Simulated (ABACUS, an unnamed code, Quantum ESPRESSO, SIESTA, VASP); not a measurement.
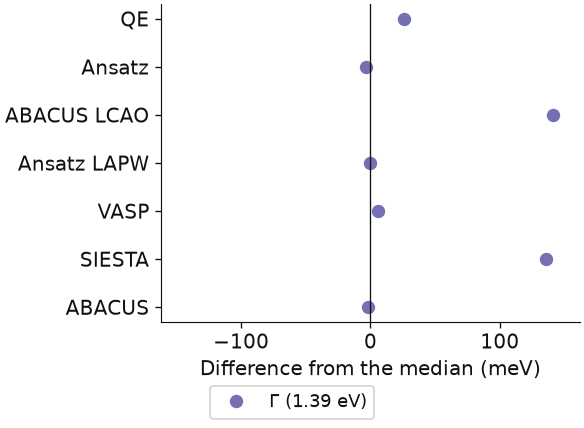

Lowest conduction level at Γ, counted from the valence-band top at Γ, for chalcopyrite-type GaAgS$_{2}$, space group I-42d (No. 122), 8 atoms in the primitive cell; a = 5.754 Å, c = 10.295 Å (tetragonal axes). Seven runs by five programs used PBE (no spin polarisation, no spin-orbit coupling) on the same cell and 7×7×7 k mesh. The plot shows each result less the median of the plane-wave and all-electron runs, which the legend gives. The cell is at 4 GPa in the unnamed code.

How well do the programs agree?

Answer. The plane-wave and all-electron programs (unnamed code, Quantum ESPRESSO, unnamed-code LAPW, ABACUS and VASP) agree within 30 meV at this point; their potentials differ as well, also in the shells treated as valence. SIESTA departs by +136 meV (at Γ) and ABACUS LCAO departs by +141 meV (at Γ).

| program | kind | valence electrons | Γ (eV) |
| --- | --- | --- | --- |
| ABACUS | plane waves | 88 | 1.391 |
| SIESTA | local basis | 88 | 1.529 |
| VASP | plane waves | 72 | 1.399 |
| unnamed-code LAPW | all-electron | – | 1.393 |
| ABACUS LCAO | local basis | 88 | 1.534 |
| unnamed code | plane waves | 88 | 1.389 |
| Quantum ESPRESSO | plane waves | 88 | 1.419 |

Settings. PseudoDojo NC SR 0.4.1 PBE standard, 1116 eV cutoff, Fermi-Dirac smearing of 0.05 eV (ABACUS). PseudoDojo 0.4 standard (PBE files), Fermi-Dirac smearing of 0.05 eV (SIESTA). VASP PAW PBE potentials, release 64 (Ag, Ga_d, S), 520 eV cutoff, Fermi-Dirac smearing of 0.05 eV (VASP 6.6.1). all-electron LAPW, Fermi-Dirac smearing of 0.05 eV (unnamed code). PseudoDojo NC SR 0.4.1 PBE standard, DZP LCAO (the cutoffs set its grid) basis, Fermi-Dirac smearing of 0.05 eV (ABACUS). Unnamed-code PAW, 420 eV cutoff, Fermi-Dirac smearing of 0.05 eV (unnamed code). SSSP 1.3 efficiency PBE, 952 eV cutoff, Fermi-Dirac smearing of 0.05 eV (Quantum ESPRESSO 7.5).

LDA, GGA and most meta-GGA functionals understate gaps. SIESTA and ABACUS LCAO: the basis of atomic orbitals isn't converged, which shifts gaps and empty levels. ABACUS LCAO: the atomic orbitals were generated for these runs and aren't a published set.

Wall-clock times with 8 atoms in the input: PBE single point in the unnamed code (2 runs), 6.5 s to 2.6 min each on 4 threads. The times give a sense of scale. The hosts were shared, so the times are rough. The unnamed code was a development build.
